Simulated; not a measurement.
**Single-point calculation of PtTe₂ (part 1 of 2)**

PtTe₂ (slab, 12 atoms in the cell), computed with DFT PBE+D3(BJ), spin-orbit coupling, plane waves, PAW.

The structure derives from an entry of the Crystallography Open Database.

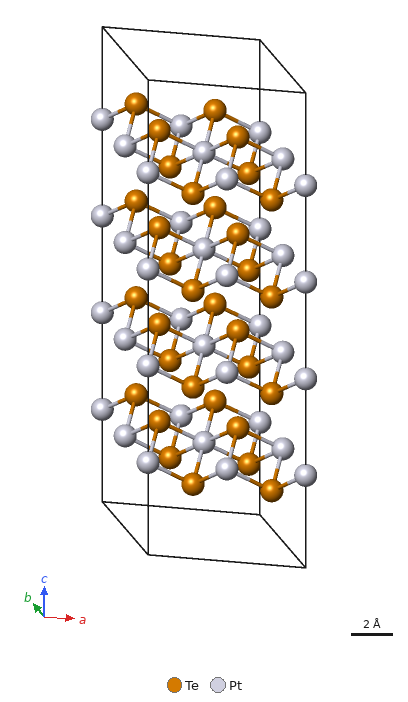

The structure (ball-and-stick view of the 2 × 2 repeat of the cell, with the vacuum cut short, seen slightly off an axis). Near neighbours in the crystal (not all of them lie inside the picture): Te has 3 Pt at 2.69 to 2.71 Å; Pt has 6 Te at 2.69 to 2.71 Å.

## Key numbers

| quantity | value |
| --- | --- |
| outcome | converged |
| electrons treated | 200 |
| free energy | −106102.1481 eV |
| work function, top face | 4.31 eV |
| work function, bottom face | 4.31 eV |
| Fermi energy | −4.314 eV |
| gap on the k-point mesh | none (metallic) |
| net moment of the cell | 0.00 μB |
| integrated absolute moment | 0.00 μB |
| work function (upper face) | 4.31 eV |
| hardware | 8 threads of Intel Xeon @ 2.70GHz, 189 GiB of memory available, shared host |
| wall time | 8.1 min (CPU time 61 min) |
| peak memory | 19 GiB |

The program warns: the exchange-correlation potential is rough where the density is thin.

## The input
```yaml
crystal:
  lattice:
    - [4.0336594978, 0.0, 0.0]
    - [-2.0168297489, 3.4932515953, 0.0]
    - [0.0, 0.0, 62.0069878368]
  atoms:
    - { symbol: Te, position: [0.6666666667, 0.3333333333, 0.3537635951] }
    - { symbol: Pt, position: [0.0, 0.0, 0.3762473793] }
    - { symbol: Te, position: [0.3333333333, 0.6666666667, 0.3980284658] }
    - { symbol: Te, position: [0.6666666667, 0.3333333333, 0.4366583792] }
    - { symbol: Pt, position: [0.0, 0.0, 0.4586945931] }
    - { symbol: Te, position: [0.3333333333, 0.6666666667, 0.4808287456] }
    - { symbol: Te, position: [0.6666666667, 0.3333333333, 0.5191712544] }
    - { symbol: Pt, position: [0.0, 0.0, 0.5413054069] }
    - { symbol: Te, position: [0.3333333333, 0.6666666667, 0.5633416208] }
    - { symbol: Te, position: [0.6666666667, 0.3333333333, 0.6019715342] }
    - { symbol: Pt, position: [0.0, 0.0, 0.6237526207] }
    - { symbol: Te, position: [0.3333333333, 0.6666666667, 0.6462364049] }
  periodic: [true, true, false]
basis:
  ecutwfc: 420
kpoints:
  mp_grid: { grid: [12, 12, 1] }
  band_path:
    path:
      - [0.0, 0.0, 0.0]
      - [0.05, 0.0, 0.0]
      - [0.1, 0.0, 0.0]
      - [0.15, 0.0, 0.0]
      - [0.2, 0.0, 0.0]
      - [0.25, 0.0, 0.0]
      - [0.3, 0.0, 0.0]
      - [0.35, 0.0, 0.0]
      - [0.4, 0.0, 0.0]
      - [0.45, 0.0, 0.0]
      - [0.5, 0.0, 0.0]
      - [0.4833333333, 0.0333333333, 0.0]
      - [0.4666666667, 0.0666666667, 0.0]
      - [0.45, 0.1, 0.0]
      - [0.4333333333, 0.1333333333, 0.0]
      - [0.4166666667, 0.1666666667, 0.0]
      - [0.4, 0.2, 0.0]
      - [0.3833333333, 0.2333333333, 0.0]
      - [0.3666666667, 0.2666666667, 0.0]
      - [0.35, 0.3, 0.0]
      - [0.3333333333, 0.3333333333, 0.0]
      - [0.3, 0.3, 0.0]
      - [0.2666666667, 0.2666666667, 0.0]
      - [0.2333333333, 0.2333333333, 0.0]
      - [0.2, 0.2, 0.0]
      - [0.1666666667, 0.1666666667, 0.0]
      - [0.1333333333, 0.1333333333, 0.0]
      - [0.1, 0.1, 0.0]
      - [0.0666666667, 0.0666666667, 0.0]
      - [0.0333333333, 0.0333333333, 0.0]
    npoints: 1
hamiltonian:
  xc: pbe
  dispersion: d3bj
scf:
  occupations: { method: gaussian, width: 0.1 }
  n_extra_bands: 12
output:
  eigenvalues: true
  write_density: true
  write_potential: true
  elf: true
  volumetric_format: npy
magnetization:
  noncollinear: true
  spin_orbit: true
```

Command:
```bash
dft run input.yaml --threads 8 --pin off --max-ram 22528MiB --backend cpu --events-out ev --progress --plain --runs-dir out
```

## Output
```
scf.n_extra_bands = 12 over 200 filled bands (N_el = 200.0): the run solves 212 bands
Engine: dft, x86_64-unknown-linux-gnu
Pseudopotentials: kind: paw_fr
Pseudopotential: Te, paw_fr, valence charge 16, recommended cutoff 420 eV (normal), Te.paw#standard-fr
Pseudopotential: Pt, paw_fr, valence charge 18, recommended cutoff 420 eV (normal), Pt.paw#standard-fr
Functional definition: PBE
  parameter kappa = 0.804
  parameter beta = 0.06672455060314922
  exchange = pbe_x(kappa = kappa, mu = beta*pi^2/3)
  correlation = pbe_c(beta = beta)
non-collinear run that drives no moment, with spin-orbit: no starting moment large enough to seed its density (crystal.atoms[].spin), no starting occupations that ask for one, no magnetisation constraint and no magnetic field, so the semilocal B_xc is pinned to zero
Crystal: 12 atoms, lattice volume = 873.715 Å³
Basis set: ecut = 420 eV, 17139 PW (Γ)
Bands: 212, of which v1, the nominal top of the filled ones, is band 200 counted from 1 (199 counted from 0)
Symmetry: 12 space group operations + 12 with time reversal
Magnetic group: BNS 164.86 (UNI 1316), of the structure as read, at distance tolerance 9.6e-5 Å
k-points: 19 of 144
Projection manifold: j_resolved (fully-relativistic pseudo-atomic orbitals)
Non-local potential: Te, projectors of the file, l = 0: 2, l = 1: 4, l = 2: 4, l = 3: 4
Non-local potential: Pt, projectors of the file, l = 0: 3, l = 1: 4, l = 2: 4, l = 3: 2
PAW form: soft (Blöchl's): semilocal exchange-correlation on the pseudo side does not see the compensation charge
PAW one-centre angular grid: Te, 590 points (default); XC on 64 Gauss nodes
PAW one-centre angular grid: Pt, 590 points (default); XC on 64 Gauss nodes
Initial density: superposition of atomic densities (neutral atoms: chi_scale 0, normalization atom)
Initial wavefunctions: pseudopotential atomic-orbital guess
Functional: x = pbe(κ = 0.804, μ = 0.2195149727645171), c = pbe(β = 0.06672455060314922)
SCF iter   1: F=—  HF=-106103.639161 eV  |F-HF|=—  |Δ(HF+E_count)|=         —  Δρ=3.24e-2  dr2=8.30e0  dr2_m=0.00e0 (ungated)  ethr=3.10e-3  |M|=0.00e0 ∫|m|=0.00e0 μB  |m|>n=0.0e0 m-floor=0.0e0 τ_xc=0.0e0  β_m=1.00  ⟨swp⟩=10.3  Hψ=12601  notcnv=0
preconditioner: auto → LDOS  [metal: Δε(μ)=0.019 eV  Ē_g=6.271 eV  σ=0.100 eV  W_gap=0.11  n_scr=180 (ndim 8)  ℏωp=11.8 eV  f_vac=0.650  D(μ)=5.56/eV (n_scr^D=20)  β→1.0]
spin=Noncollinear: LDOS preconditioning applied to the charge; magnetization (m_x, m_y, m_z) channels mix plain (no charge-response kernel on spin).
SCF iter   2: F=—  HF=-106102.663825 eV  |F-HF|=—  |Δ(HF+E_count)|=   9.75e-1  Δρ=1.48e-2  dr2=1.93e0  dr2_m=0.00e0 (ungated)  ethr=3.10e-3  |M|=0.00e0 ∫|m|=0.00e0 μB  |m|>n=0.0e0 m-floor=0.0e0 τ_xc=0.0e0  β_m=0.85  ⟨swp⟩=3.0  Hψ=5177  notcnv=0  defer=70
SCF iter   3: F=—  HF=-106102.182922 eV  |F-HF|=—  |Δ(HF+E_count)|=   4.81e-1  Δρ=3.42e-3  dr2=1.34e-1  dr2_m=0.00e0 (ungated)  ethr=9.65e-4  |M|=0.00e0 ∫|m|=0.00e0 μB  |m|>n=0.0e0 m-floor=0.0e0 τ_xc=0.0e0  β_m=0.75  ⟨swp⟩=3.1  Hψ=4742  notcnv=0  defer=70
SCF iter   4: F=—  HF=-106102.150031 eV  |F-HF|=—  |Δ(HF+E_count)|=   3.29e-2  Δρ=1.02e-3  dr2=1.86e-2  dr2_m=0.00e0 (ungated)  ethr=6.72e-5  |M|=0.00e0 ∫|m|=0.00e0 μB  |m|>n=0.0e0 m-floor=0.0e0 τ_xc=0.0e0  β_m=0.64  ⟨swp⟩=3.4  Hψ=4909  notcnv=0  defer=72
SCF iter   5: F=—  HF=-106102.147306 eV  |F-HF|=—  |Δ(HF+E_count)|=   2.73e-3  Δρ=2.59e-4  dr2=2.15e-3  dr2_m=0.00e0 (ungated)  ethr=9.30e-6  |M|=0.00e0 ∫|m|=0.00e0 μB  |m|>n=0.0e0 m-floor=0.0e0 τ_xc=0.0e0  β_m=0.76  ⟨swp⟩=3.0  Hψ=4240  notcnv=0  defer=72
SCF iter   6: F=—  HF=-106102.147617 eV  |F-HF|=—  |Δ(HF+E_count)|=   3.12e-4  Δρ=6.21e-5  dr2=1.77e-4  dr2_m=0.00e0 (ungated)  ethr=1.07e-6  |M|=0.00e0 ∫|m|=0.00e0 μB  |m|>n=0.0e0 m-floor=0.0e0 τ_xc=0.0e0  β_m=0.69  ⟨swp⟩=2.8  Hψ=3566  notcnv=0  defer=72
SCF iter   7: F=—  HF=-106102.147648 eV  |F-HF|=—  |Δ(HF+E_count)|=   3.02e-5  Δρ=2.42e-5  dr2=1.25e-5  dr2_m=0.00e0 (ungated)  ethr=8.87e-8  |M|=0.00e0 ∫|m|=0.00e0 μB  |m|>n=0.0e0 m-floor=0.0e0 τ_xc=0.0e0  β_m=0.70  ⟨swp⟩=3.3  Hψ=3982  notcnv=0  defer=72
SCF iter   8: F=—  HF=-106102.148143 eV  |F-HF|=—  |Δ(HF+E_count)|=   4.96e-4  Δρ=7.90e-6  dr2=1.10e-6  dr2_m=0.00e0 (ungated)  ethr=6.27e-9  |M|=0.00e0 ∫|m|=0.00e0 μB  |m|>n=0.0e0 m-floor=0.0e0 τ_xc=0.0e0  β_m=0.64  ⟨swp⟩=3.6  Hψ=4950  notcnv=0  defer=72
SCF iter   9: F=-106102.148144 eV  HF=-106102.148144 eV  |F-HF|=1.24e-7  |Δ(HF+E_count)|=   2.26e-7  Δρ=2.63e-6  dr2=7.54e-8  dr2_m=0.00e0 (ungated)  ethr=5.00e-11  |M|=0.00e0 ∫|m|=0.00e0 μB  |m|>n=0.0e0 m-floor=0.0e0 τ_xc=0.0e0  ⟨swp⟩=12.8  Hψ=12716  notcnv=0
SCF 1 converged in 9 iterations: F = -106102.148144 eV  dr2 = 7.54e-8
  greatest PAW one-centre occupation: 1.000 electrons in one spin orbital (limit 2), on the Pt atom at site 10 (counted from 0), in its partial waves of l = 0
```

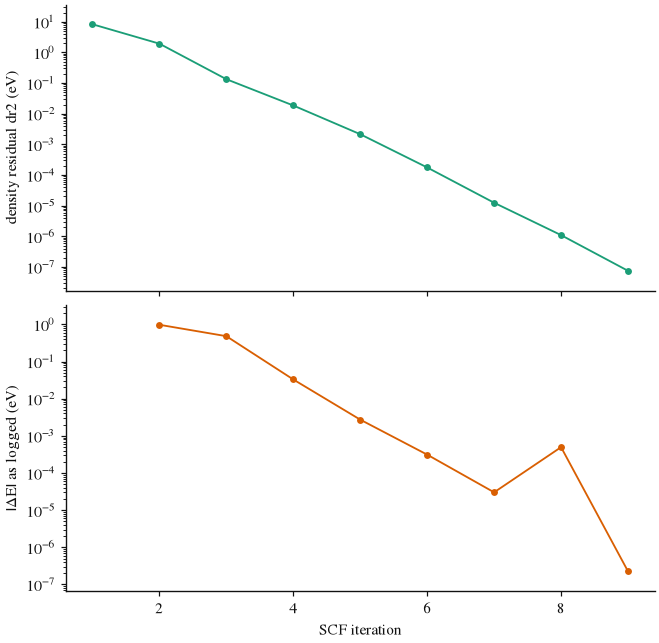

Convergence of the self-consistent field: density residual dr2 and size of the energy change against the SCF iteration. The residual falls at every step.

```
NSCF: frozen V_eff on 30 k-points
WARN: The output density's exchange-correlation potential varies sharply where the density is thin. Do not read a vacuum level from v_tot or v_xc, or from such a field of the output density. On a cell that repeats whose density bears no net charge and no dipole along the vacuum's axis use v_es (v_loc + v_h of the components); under efield.dipole_correction with no amplitude use v_es + v_field, which holds any external_charges[].barrier, or the levels of the report's work_function block, which leave it out; under a non-zero efield.amplitude the vacuum is tilted and has no level; on a cell that repeats and bears such a dipole with no correction it is tilted too, and efield.dipole_correction with no amplitude gives each side of its ramp a level where efield: is served; in a cell that repeats whose density bears a net charge (total_charge, or a fill off its count) it is curved and has none; of a slab under crystal.periodic whose density bears no net charge use v_es, which has a level on each side, short of where the two are joined; of another it falls or rises all the way out and has none; of a slab beside external_charges read slab_vacuum_level instead, which it has where they leave it neutral. The grid or the basis barely resolves most such structure, and the values can differ between equally converged runs; as a rule a tighter scf.convergence.dr2_threshold does not remove it. Where the density itself ripples (under the LDA too) a higher basis.ecutwfc lessens it. The files hold the spikes' plane waves up to the density's cutoff. Files: v_tot_of_output_density and the like, and their columns of v_z.tsv (output.write_potential); v_xc_of_output_density and the like, and their columns of v_comp_z.tsv (output.write_potential_components). Measured: with its Gaussian average of σ = 0.25 Å subtracted twice, the exchange-correlation potential is over 0.1 eV at 1504 of the grid points where the equally averaged density (valence and model cores) is under 1e-3 e/Å³, and 0.578 eV at the most among them, at an averaged density of 4.3e-7 e/Å³. The input density's (outcome.potential() and, of a run that writes arrays, v_tot and v_xc) is over 0.1 eV, so measured, at 1478 points of its own thin density, 0.581 eV at the most. See output.write_potential in the manual, Limitations
SCF converged after 9 iterations
Magnetization: |M| = 0.0000 μB,  M = (+0.0000, +0.0000, +0.0000) μB
Absolute magnetization: 0.0000 μB (∫|m|)
  site 0: m = (+0.0000, +0.0000, +0.0000) μB, |m| = 0.0000 μB  (R = 1.12 Å)
  site 1: m = (+0.0000, +0.0000, +0.0000) μB, |m| = 0.0000 μB  (R = 1.11 Å)
  site 2: m = (+0.0000, +0.0000, +0.0000) μB, |m| = 0.0000 μB  (R = 1.11 Å)
  site 3: m = (+0.0000, +0.0000, +0.0000) μB, |m| = 0.0000 μB  (R = 1.11 Å)
  site 4: m = (+0.0000, +0.0000, +0.0000) μB, |m| = 0.0000 μB  (R = 1.11 Å)
  site 5: m = (+0.0000, +0.0000, +0.0000) μB, |m| = 0.0000 μB  (R = 1.12 Å)
  site 6: m = (+0.0000, +0.0000, +0.0000) μB, |m| = 0.0000 μB  (R = 1.12 Å)
  site 7: m = (+0.0000, +0.0000, +0.0000) μB, |m| = 0.0000 μB  (R = 1.11 Å)
  site 8: m = (+0.0000, +0.0000, +0.0000) μB, |m| = 0.0000 μB  (R = 1.11 Å)
  site 9: m = (+0.0000, +0.0000, +0.0000) μB, |m| = 0.0000 μB  (R = 1.11 Å)
  site 10: m = (+0.0000, +0.0000, +0.0000) μB, |m| = 0.0000 μB  (R = 1.11 Å)
  site 11: m = (+0.0000, +0.0000, +0.0000) μB, |m| = 0.0000 μB  (R = 1.12 Å)
Free energy (F): -106102.148144 eV
Harris-Foulkes:  -106102.148144 eV  (|F-HF|=1.24e-7)
Internal energy: -106102.119483 eV  (E = F + TS)
E sigma→0 (E₀):  -106102.133813 eV
Entropy (-TS):   -0.028661 eV (-2.388 meV/atom)
Fermi energy:    -4.313538 eV
--- Per-component energies (eV) ---
  E_band       = -6434.462698
  E_kinetic    = 4005.583991
  E_local      = -2265051.456636  (includes V_loc(G=0)·N_el)
  E_nonlocal   = -1729.595995
  E_hartree    = 1131286.816276
  E_xc         = -2048.374769
  E_vxc        = -2053.513596  (∫ρ·V_xc dr)
  E_paw        = -75246.181438  (= ΣΔE_a)
  E_vpaw       = -4179.161394  (= ΣTr[D̂ρ^β])
  E_aug_tail   = -0.000700  (compensation charges beyond the density's cutoff)
  E_ewald      = 1102687.160408
  E_disp       = -6.070620  (pairwise vdW)
  E_smearing   = -0.028661  (= −TS)
  E_closure    = -0.000000  (closes the sum)
  Σ components = -106102.148144   (vs F -106102.148144, Δ=0.00e0)
--- Band table (eV; the first three rows and the last of 19) ---
```
